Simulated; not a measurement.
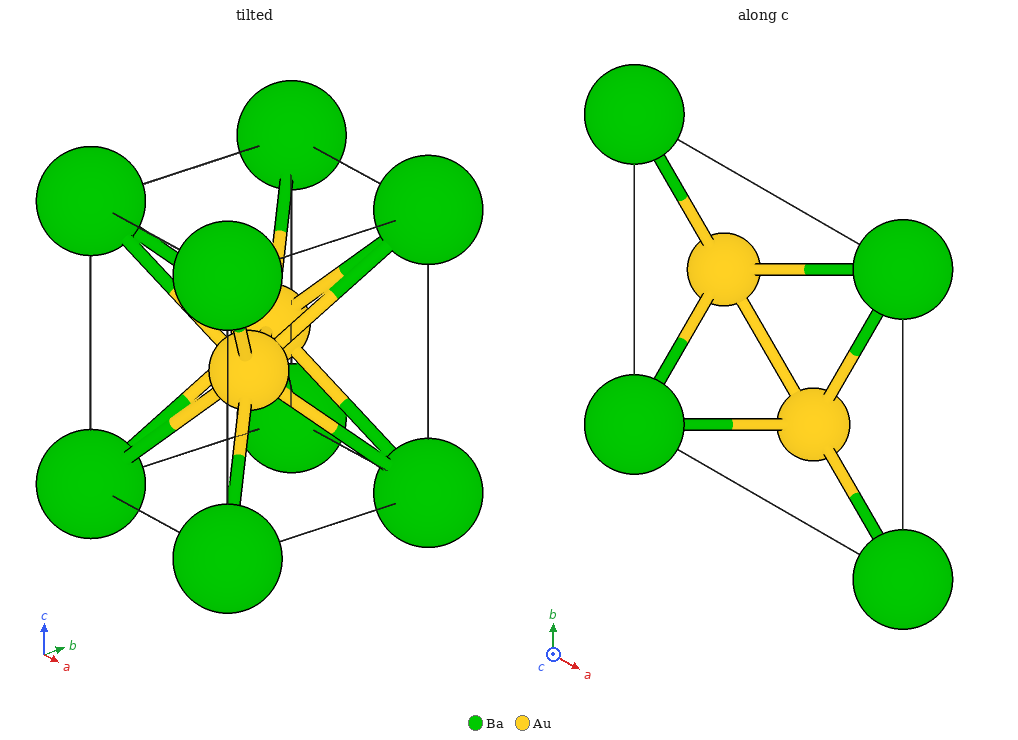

Figure: ball-and-stick view slightly off an axis and along the c axis. One conventional unit cell is framed, with atoms on its boundary repeated. Cell: a = 4.78 Å, b = 4.78 Å, c = 4.11 Å, α = 90.00°, β = 90.00°, γ = 120.00°.

The initial geometry was a structure as deposited in the Crystallography Open Database. Earlier steps of the study, as a rule a relaxation of our own, may have changed the cell and positions, so they can lie some per cent off the listed ones. The program was used for an electronic-structure calculation on it.

### Describe the crystal.

Its composition is BaAu$_{2}$. The lattice is primitive hexagonal and the space group P6/mmm (No. 191). Its structure type: AlB₂ type. Content of the cell: 1 Ba, 2 Au (Z = 1). The neighbours of Ba are twelve Au at about 3.4 Å. Au bonds to six Ba and three Au (about 3.4 Å to Ba, 2.8 Å to Au). The bonds build a three-dimensional framework.

The numbers come from DFT PBEsol, scalar-relativistic, plane waves, PAW, using plane-wave cutoff 420 eV, a 12×12×10 sampling of the Brillouin zone, Gaussian smearing of 0.1 eV, no spin polarisation.

### Does it come out as a metal, or with a gap?

No gap: in this calculation bands cross the Fermi level.

### How charged are the atoms, by the Bader scheme?

Ba +1.30 e; Au -0.65 e.

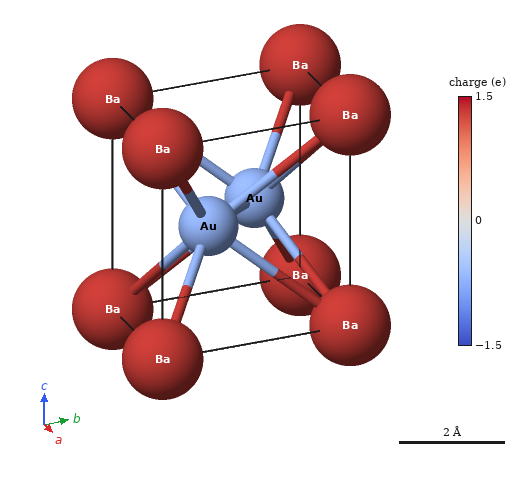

The atoms coloured by those charges. The run's cell of 3 atoms is drawn.

### Does this geometry sit at a stationary point of the energy?

Yes. All forces vanish to within 0.01 eV/Å. The pressure is 0.0 GPa, close to zero.

Timing: the PBEsol single point behind this (3 atoms in its input) took 50 s of wall time on one thread of Arm Neoverse V2, with a peak memory of 0.66 GiB. Launch command: `dft run input.yaml --threads 1 --pin off --max-ram 2560MiB --backend cpu --events-out ev --progress --plain --runs-dir out`. The host was shared, and the program was a development build.
